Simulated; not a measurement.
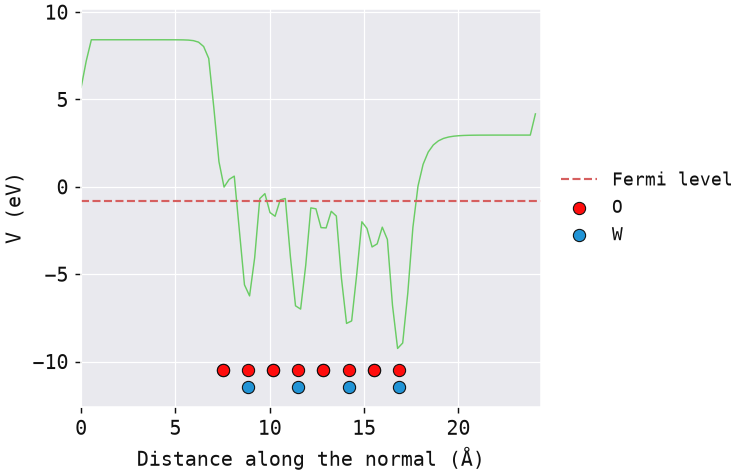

Plane-averaged electrostatic potential energy of an electron across the slab; circles at the bottom mark the heights of the atoms.

System: a (100) slab cut from WO₃ (P4/nmm), unrelaxed, ended by WO above and O below, 16 atoms in the cell.

Level of theory: DFT PBE, scalar-relativistic, plane waves, PAW, no spin polarisation, 7×5×1 k mesh, Gaussian smearing of 0.05 eV.

### Read off the work function of each face.

The work function is 3.78 eV at the right face and 9.24 eV at the left.

### Do the two faces differ, and what does that say about the slab's dipole?

The vacuum level is 5.46 eV higher at the left than at the right, so the slab carries a dipole along its normal; the ramp in the vacuum, at or near the edge of the plot, is the dipole correction that keeps each side flat.

### How thick are slab and vacuum?

The outermost atoms are 9.4 Å apart, which leaves 15.0 Å of vacuum in a cell 24.4 Å high.

The atoms aren't at rest in this cell (largest force 6.8 eV/Å), so the relaxed material can differ. Spin-orbit coupling is left out, which matters for W.

Time and hardware: the PBE single point behind this (16 atoms in its input) took 22 s (wall time) on 4 threads of Arm Neoverse V2, with a peak memory of 1.2 GiB. Command: `dft run input.yaml --threads 4 --pin off --max-ram 9216MiB --backend cpu --events-out ev --progress --plain --runs-dir out`. The host was shared, and the program was a development build.
